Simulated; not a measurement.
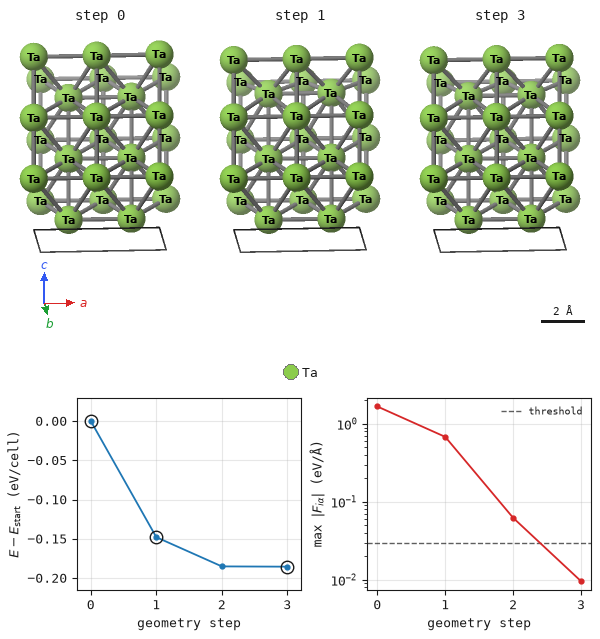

Frames of a constrained relaxation of a slab of composition Ta (cut from the Fm-3m phase), marked on the history of the run. Style: ball-and-stick. Shown: the 2 × 1 repeat of the cell, outlined in the plane, without the vacuum, from a free direction.

Case: clean slab, lower half held. The slab is the (1 1 0) face of Ta. 3 atoms are held fixed.

These are results of DFT PBEsol, scalar-relativistic, plane waves, PAW, not measurements.

Input file:
```yaml
crystal:
  lattice:
    - [2.9525883356, 0.0, 0.0]
    - [0.0, 4.1755904683, 0.0]
    - [0.0, 0.0, 24.381470839]
  atoms:
    - { symbol: Ta, position: [0.5, 0.5, 0.348625399] }
    - { symbol: Ta, position: [0.0, 0.0, 0.4091752394] }
    - { symbol: Ta, position: [0.5, 0.5, 0.4697250798] }
    - { symbol: Ta, position: [0.0, 0.0, 0.5302749202] }
    - { symbol: Ta, position: [0.5, 0.5, 0.5908247606] }
    - { symbol: Ta, position: [0.0, 0.0, 0.651374601] }
basis:
  ecutwfc: 420
kpoints:
  mp_grid: { grid: [10, 7, 1] }
hamiltonian:
  xc: pbesol
scf:
  occupations: { method: gaussian, width: 0.1 }
output:
  forces: true
  eigenvalues: true
relax:
  adjacent_minimum: "off"
  f_tol: 0.03
  max_steps: 70
  constraints: [{ sites: [0, 1, 2] }]
efield:
  axis: 3
  dipole_correction: true
  ramp_width: 0.04
```

Launched with:
```bash
dft run input.yaml --threads 4 --pin off --max-ram 10240MiB --backend cpu --events-out ev --progress --plain --runs-dir out
```

**Describe the path.**

Over 3 geometry steps the energy falls by 0.186 eV per cell of the calculation. Largest force component left free by the constraints: 1.7 eV/Å at the start, 0.0096 eV/Å at the end. Ta6 moves most: 0.17 Å along the normal (−c). The cell stays as it was. Some distances before and after: Ta4–Ta6 2.953 → 2.801 Å, Ta5–Ta6 2.953 → 2.833 Å, Ta3–Ta5 2.953 → 3.042 Å, Ta4–Ta5 2.953 → 3.006 Å. From step 0 to 1: Ta5 moves most (0.19 Å), energy −0.148 eV per cell of the calculation. From step 1 to 3: Ta5 moves most (0.11 Å), energy −37.6 meV per cell of the calculation.

```tsv
step	E − E(0), meV/atom	largest force component, eV/Å
0	0.00	1.6742
1	-24.67	0.6824
2	-30.87	0.0625
3	-30.93	0.0096
```
